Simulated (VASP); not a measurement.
**MnO: a changed input and its effect**

System: MnO (P6₃mc, 4 atoms in the cell).
Method of run 1: Kohn-Sham DFT of a periodic cell, PBE, DFT+U, VASP PAW PBE potentials, recommended, spin-polarised (VASP 6.6.1).

The structure derives from an entry of the Crystallography Open Database. 

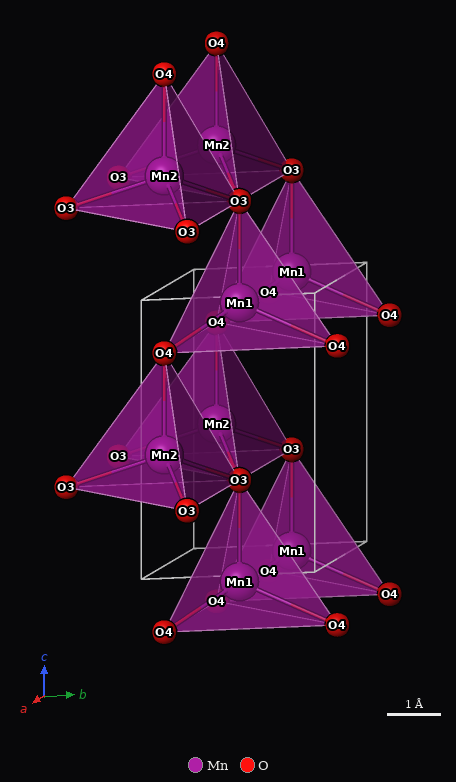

The input geometry (polyhedral view of the cell of the calculation, repeated 2 × 1 × 2, seen slightly off an axis; polyhedra are completed across the faces of the cell; atoms are numbered from 1 in the order of the input).

INCAR, run 1:
```
SYSTEM = MnO
PREC = Accurate
ENCUT = 520
EDIFF = 1E-6
ISMEAR = 0
SIGMA = 0.05
LREAL = .False.
LASPH = .True.
NELM = 120
ALGO = Normal
ISIF = 2
LWAVE = .False.
LCHARG = .True.
ISPIN = 2
MAGMOM = 4 4 0 0
LORBIT = 11
NUPDOWN = 3
LMAXMIX = 4
LDAU = .True.
LDAUTYPE = 2
LDAUL = 2 -1
LDAUU = 2 0
LDAUJ = 0 0
LDAUPRINT = 1
GGA = PE
LELF = .True.
LVHAR = .True.
NBANDS = 31
```

KPOINTS, run 1:
```
regular mesh
0
Gamma
  6 6 4
  0 0 0
```

POSCAR, run 1:
```
MnO
1.0
    3.3717001900      0.0000000000      0.0000000000
   -1.6858500900      2.9199780200      0.0000000000
    0.0000000000      0.0000000000      5.3854988200
Mn O
2 2
Direct
    0.3333333333      0.6666666667      0.0109600000
    0.6666666667      0.3333333333      0.5109600000
    0.3333333333      0.6666666667      0.3754700000
    0.6666666667      0.3333333333      0.8754700000
```

Launched with:
```bash
cat potpaw_PBE.64/Mn_pv/POTCAR potpaw_PBE.64/O/POTCAR > POTCAR
mpirun -np 1 vasp_std > vasp.out
```

Hardware: 1 thread of Intel Xeon (Sapphire Rapids), 192 GiB of memory available, shared host.

OSZICAR and lines of OUTCAR (run 1):
```
N       E                     dE             d eps       ncg     rms          rms(c)
DAV:   1     0.454125267201E+03    0.45413E+03   -0.21289E+04  2620   0.144E+03
DAV:   2     0.665035893148E+01   -0.44747E+03   -0.42073E+03  2667   0.435E+02
DAV:   3    -0.295540049830E+02   -0.36204E+02   -0.35299E+02  2940   0.131E+02
DAV:   4    -0.301409629718E+02   -0.58696E+00   -0.58588E+00  2751   0.179E+01
DAV:   5    -0.301470045472E+02   -0.60416E-02   -0.60415E-02  3017   0.190E+00    0.297E+01
DAV:   6    -0.336667426219E+02   -0.35197E+01   -0.60591E+01  3024   0.710E+01    0.334E+01
DAV:   7    -0.258927589416E+02    0.77740E+01   -0.41706E+01  2736   0.624E+01    0.762E+00
DAV:   8    -0.261580476033E+02   -0.26529E+00   -0.38702E+00  2710   0.114E+01    0.522E+00
DAV:   9    -0.264974309453E+02   -0.33938E+00   -0.28323E+00  3300   0.730E+00    0.369E+00
DAV:  10    -0.265049921213E+02   -0.75612E-02   -0.44578E-01  3043   0.423E+00    0.246E+00
DAV:  11    -0.265810268480E+02   -0.76035E-01   -0.72681E-02  2641   0.246E+00    0.113E+00
DAV:  12    -0.265698579249E+02    0.11169E-01   -0.46638E-02  3155   0.177E+00    0.641E-01
DAV:  13    -0.265745711553E+02   -0.47132E-02   -0.83534E-03  2702   0.671E-01    0.288E-01
DAV:  14    -0.265749519614E+02   -0.38081E-03   -0.49477E-04  2835   0.155E-01    0.226E-01
DAV:  15    -0.265754396964E+02   -0.48773E-03   -0.10451E-03  2765   0.220E-01    0.766E-02
DAV:  16    -0.265754655752E+02   -0.25879E-04   -0.32183E-04  3230   0.131E-01    0.368E-02
DAV:  17    -0.265755037541E+02   -0.38179E-04   -0.52545E-05  2681   0.580E-02    0.189E-02
DAV:  18    -0.265755100057E+02   -0.62516E-05   -0.23902E-05  3037   0.354E-02    0.707E-03
DAV:  19    -0.265755115607E+02   -0.15550E-05   -0.27153E-06  2217   0.136E-02    0.377E-03
DAV:  20    -0.265755115304E+02    0.30236E-07   -0.81794E-07  1323   0.683E-03
   1 F= -.26575512E+02 E0= -.26574527E+02  d E =-.196923E-02  mag=     3.0000
[... from OUTCAR:]
  free energy    TOTEN  =       -26.57551153 eV
  energy without entropy =      -26.57354230  energy(sigma->0) =      -26.57452692
 E-fermi :   6.0067     XC(G=0): -10.7543     alpha+bet :-10.5970
  free  energy   TOTEN  =       -26.5755115304 eV
  energy  without entropy=      -26.5735423038  energy(sigma->0) =      -26.57452692
```

The input of run 2 differs as follows (lines with − go, lines with + come):
```diff
-NELM = 120
+NELM = 100
-LCHARG = .True.
+LCHARG = .False.
-MAGMOM = 4 4 0 0
+MAGMOM = 3.19 -2.7 0 0
-NUPDOWN = 3
-LELF = .True.
-LVHAR = .True.
```

Predict how the results change.

The total moment is fixed by the input in run 1, so the state need not be the lowest. With the same functional and potentials, run 2 lies 1344.7 meV per atom lower. A gap of 0.26 eV opens on the mesh, where run 1 has none. The net moment of the cell goes from 3.00 to 0.00 μB. The pressure goes from −12.62 to 4.46 GPa. The largest force goes from 0.959 to 0.419 eV/Å. The SCF takes 17 iterations against 20. The irreducible k-points go from 21 to 24.

OSZICAR and lines of OUTCAR (run 2):
```
N       E                     dE             d eps       ncg     rms          rms(c)
DAV:   1     0.451929682033E+03    0.45193E+03   -0.21120E+04  2984   0.145E+03
DAV:   2     0.312071119093E+01   -0.44881E+03   -0.42077E+03  3039   0.435E+02
DAV:   3    -0.339343657478E+02   -0.37055E+02   -0.36360E+02  3368   0.134E+02
DAV:   4    -0.345196194110E+02   -0.58525E+00   -0.58466E+00  3151   0.181E+01
DAV:   5    -0.345258034351E+02   -0.61840E-02   -0.61839E-02  3424   0.193E+00    0.244E+01
DAV:   6    -0.329417488487E+02    0.15841E+01   -0.45456E+01  3585   0.582E+01    0.269E+01
DAV:   7    -0.318930464152E+02    0.10487E+01   -0.73831E+00  3082   0.327E+01    0.144E+01
DAV:   8    -0.319523204964E+02   -0.59274E-01   -0.10291E+00  3326   0.715E+00    0.826E+00
DAV:   9    -0.319408697321E+02    0.11451E-01   -0.21724E-01  3333   0.346E+00    0.142E+00
DAV:  10    -0.319503868825E+02   -0.95172E-02   -0.26358E-02  3186   0.153E+00    0.595E-01
DAV:  11    -0.319537171243E+02   -0.33302E-02   -0.71584E-03  3263   0.555E-01    0.320E-01
DAV:  12    -0.319541068365E+02   -0.38971E-03   -0.54266E-04  3235   0.211E-01    0.787E-02
DAV:  13    -0.319541983732E+02   -0.91537E-04   -0.58974E-05  3256   0.715E-02    0.405E-02
DAV:  14    -0.319542621520E+02   -0.63779E-04   -0.63662E-05  3074   0.582E-02    0.161E-02
DAV:  15    -0.319542708288E+02   -0.86769E-05   -0.90508E-06  3072   0.224E-02    0.679E-03
DAV:  16    -0.319542728379E+02   -0.20091E-05   -0.14441E-06  2641   0.934E-03    0.309E-03
DAV:  17    -0.319542730751E+02   -0.23717E-06   -0.34721E-07  2397   0.448E-03
   1 F= -.31954273E+02 E0= -.31954273E+02  d E =-.676073E-06  mag=     0.0000
[... from OUTCAR:]
  free energy    TOTEN  =       -31.95427308 eV
  energy without entropy =      -31.95427240  energy(sigma->0) =      -31.95427274
 E-fermi :   4.9495     XC(G=0): -10.5641     alpha+bet :-10.5970
  free  energy   TOTEN  =       -31.9542730751 eV
  energy  without entropy=      -31.9542723990  energy(sigma->0) =      -31.95427274
```

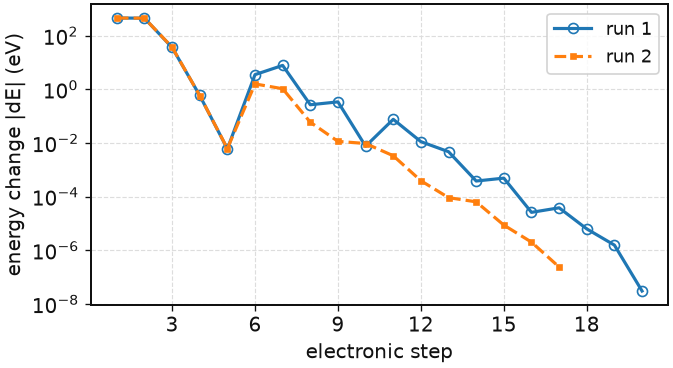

Convergence of the two runs: energy change |dE| against the electronic step. Run 1 takes 20 steps in all, and run 2 takes 17.

The two runs side by side:

| quantity | run 1 | run 2 |
| --- | --- | --- |
| outcome | converged | converged |
| free energy per atom (eV) | −6.6439 | −7.9886 |
| energy per atom, smearing taken to zero (eV) | −6.6436 | −7.9886 |
| gap on the mesh (eV) | 0.00 | 0.26 |
| net moment of the cell (μB) | 3.00 | 0.00 |
| pressure (GPa) | −12.62 | 4.46 |
| largest force (eV/Å) | 0.959 | 0.419 |
| SCF iterations | 20 | 17 |
| irreducible k-points | 21 | 24 |
| plane waves at Γ | 1448 | 1448 |

Of two timed runs behind this (PBE+U single point; inputs of 4 atoms), the shorter took 63 s of wall time and the longer 70 s, on one MPI rank of Intel Xeon Platinum 8488C (Sapphire Rapids). The machines were shared, so the times are rough.
